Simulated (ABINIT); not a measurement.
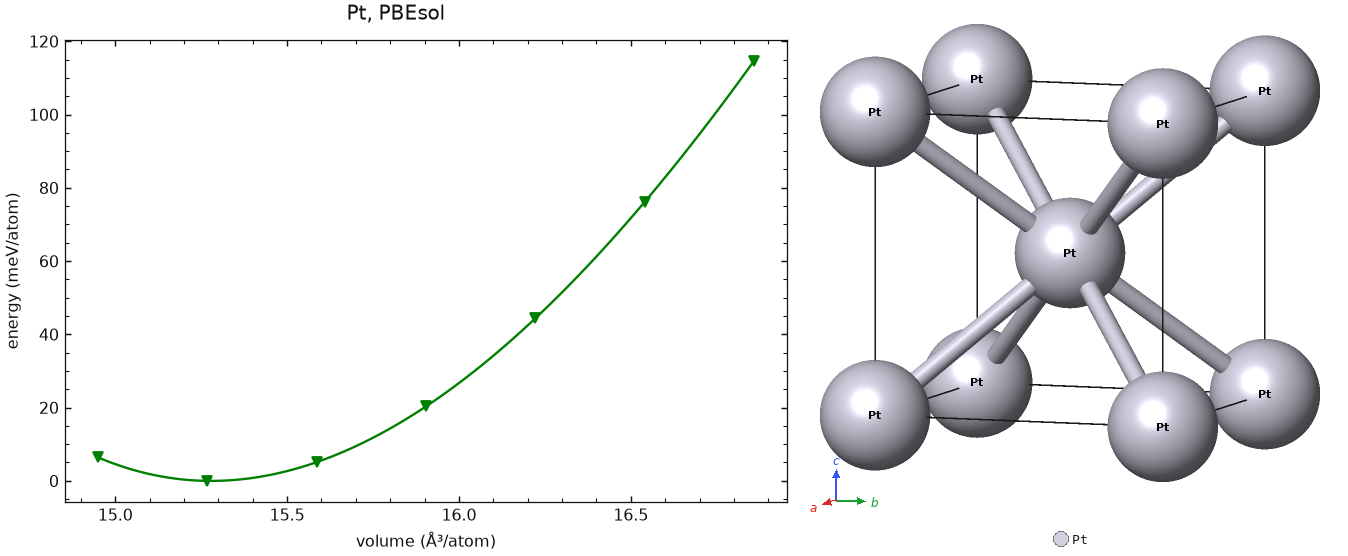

The figure shows the energy against volume for Pt, space group Im-3m (No. 229). The conventional cell is drawn beside the plot.

Structure:
```cif
data_structure
_symmetry_space_group_name_H-M 'P 1'
_symmetry_Int_Tables_number 1
_cell_length_a 2.7439
_cell_length_b 2.7439
_cell_length_c 2.7439
_cell_angle_alpha 109.471
_cell_angle_beta 109.471
_cell_angle_gamma 109.471
_cell_volume 15.90
loop_
_atom_site_label
_atom_site_type_symbol
_atom_site_fract_x
_atom_site_fract_y
_atom_site_fract_z
_atom_site_occupancy
Pt1 Pt 0.00000 0.00000 0.00000 1
```

How it was computed, with ABINIT 10.8.3: plane-wave DFT, no spin polarisation; energies at scaled volumes of the given cell, shape and fractions fixed, counted from the fit's minimum, third-order Birch-Murnaghan fit. Level: PBEsol.

- k mesh: 12×12×12
- occupations: Fermi–Dirac
- smearing width: 0.05 eV
- potentials: JTH PAW PBE v2.0
- wave cutoff: 435.4 eV
- program settings: ecut fine grid 870.764 eV

This calculation gives: equilibrium volume 15.28 Å³/atom and bulk modulus 278 GPa.

Now the level changes from PBEsol to r2SCAN. The second calculation uses wave cutoff 517.0163 eV. Predict the effect.

The equilibrium volume rises from 15.28 to 15.57 Å³/atom (+1.9 %) and the bulk modulus falls from 278 to 261 GPa (−6.1 %).

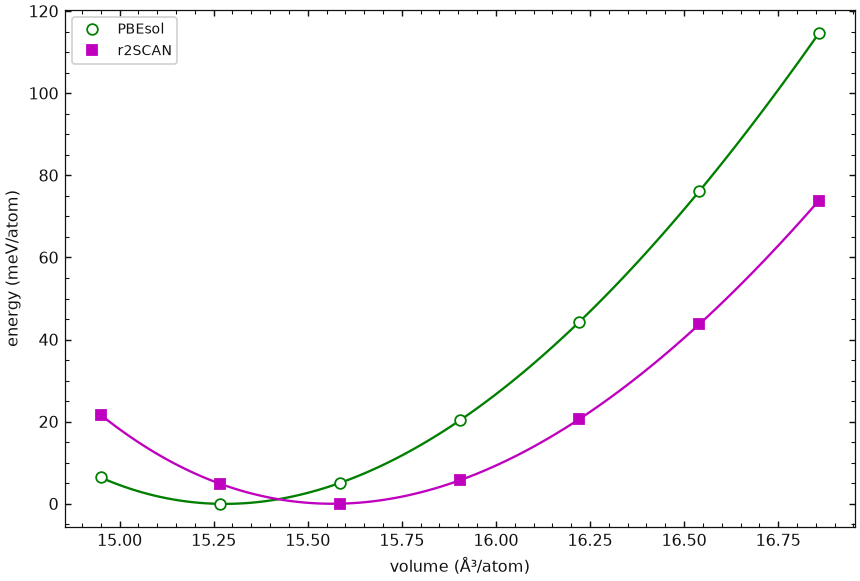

The two results together.

For both, limits of the calculation: pressures at fixed basis lie under the slope of the energies; spin-orbit coupling left out, heavy elements.

V0 and the bulk modulus come from third-order Birch–Murnaghan fits.

Wall-clock times: PBEsol equation of state, 81 s; r2SCAN equation of state, 4.3 min. They ran on one thread of Intel Xeon Platinum 8488C (Sapphire Rapids). Launch command: `abinit run.abi > log 2>&1`. Each time covers all that its run computed. The hosts were shared with other jobs, which can slow a run.
